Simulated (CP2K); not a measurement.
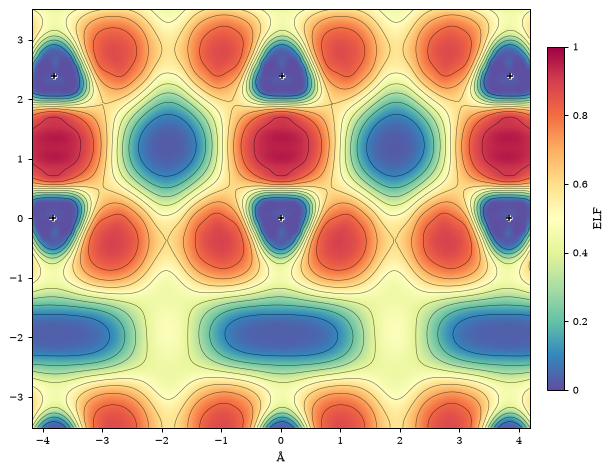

The ELF on a plane through atoms (crosses mark nuclei in the plane).

Method: CP2K 2026.2, Kohn-Sham DFT of a periodic cell, PBE, GTH-PBE with UZH-TZVP basis.

Candidates:
A. Si, a = 3.83 Å, b = 3.83 Å, c = 6.33 Å, α = 90.00°, β = 90.00°, γ = 120.00°. Space group P1; a structure from a database of computed crystals, not necessarily the ambient phase; changed on purpose from its base cell (atoms moved at random by about 0.05 A); not relaxed (largest force 1.0 eV/Å).
B. Al (slab), a = 2.86 Å, b = 2.86 Å, c = 24.35 Å, α = 90.00°, β = 90.00°, γ = 120.00°. 
C. Pt$_{3}$Rh$_{4}$ (slab), a = 2.74 Å, b = 2.74 Å, c = 28.43 Å, α = 90.00°, β = 90.00°, γ = 120.00°. 

### Which system is this?

Candidate A: Si on the (010) plane of the conventional cell, which holds Si. Si–Si (2.40 Å): the ELF peaks at about 0.95 between the atoms (localised, covalent bonding).

Cost: 3 timed runs behind this took 63 s to 4.5 min of wall time each, on 2 MPI ranks of AMD EPYC 7R43 (Zen 3) or Arm Neoverse V1. For example: PBE single point, 79 s. The hosts were shared, so the times are rough.
